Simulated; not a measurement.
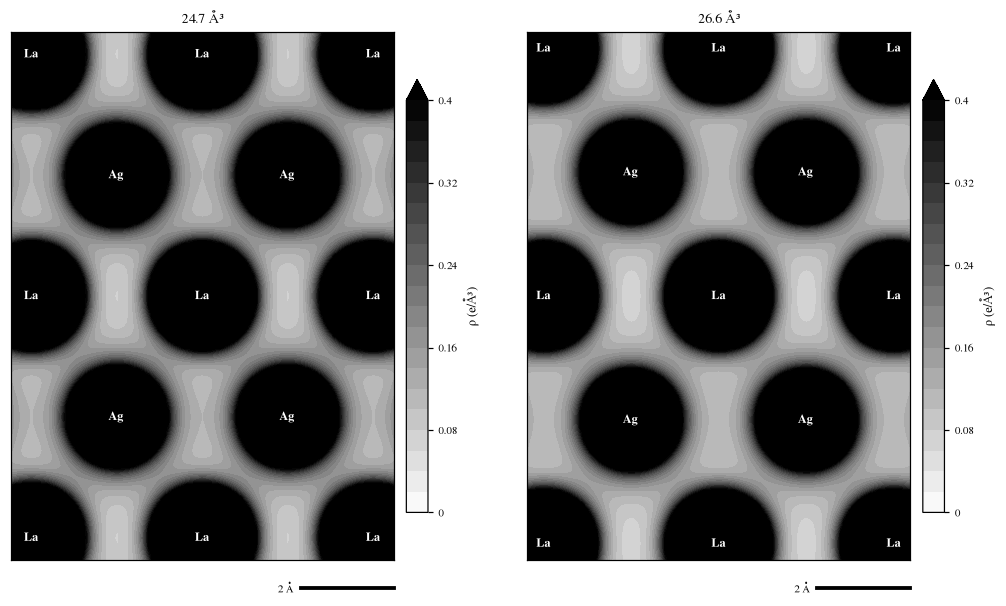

LaAg. The valence pseudo-density of cells scaled evenly to different volumes (given per atom above each panel), on the (11̄0) plane of each (indices in the axes of the cell below), at one length scale and on one colour scale.

Method: DFT PBE, scalar-relativistic, plane waves, PAW.

Core electrons are frozen (PAW), and the valence fields are smoothed inside the atomic spheres.

The largest cell:

```
CELL_PARAMETERS angstrom
3.76000 0.00000 0.00000
0.00000 3.76000 0.00000
0.00000 0.00000 3.76000
ATOMIC_POSITIONS crystal
La 0.50000 0.50000 0.50000
Ag 0.00000 0.00000 0.00000
```

| volume (Å³/atom) | La–Ag contact in the plane (Å) | ρ at its midpoint (e/Å³) | pressure (GPa) | 
| --- | --- | --- | --- |
| 24.73 | 3.179 | 0.177 | 8.5 | 
| 25.58 | 3.215 | ? | ? | 
| 26.58 | 3.256 | 0.157 | 3.2 | 

### What values belong in the row with question marks?

Over the known rows ln ρ falls by 1.56 per Å of La–Ag distance (the line through the two), which gives 0.167 e/Å³ at 3.215 Å; the calculation gives 0.167 e/Å³. For the pressure, a straight line in volume between the neighbouring rows gives 6.1 GPa; the calculation gives 5.9.

Cost: 3 timed runs behind this (PBE single point; inputs of 2 atoms) took 12 to 13 s of wall time each, on one thread of Arm Neoverse N1. Launch command: `dft run input.yaml --threads 1 --pin off --max-ram 2560MiB --backend cpu --events-out ev --progress --plain --runs-dir out`. The hosts were shared with other jobs. The program was a development build.
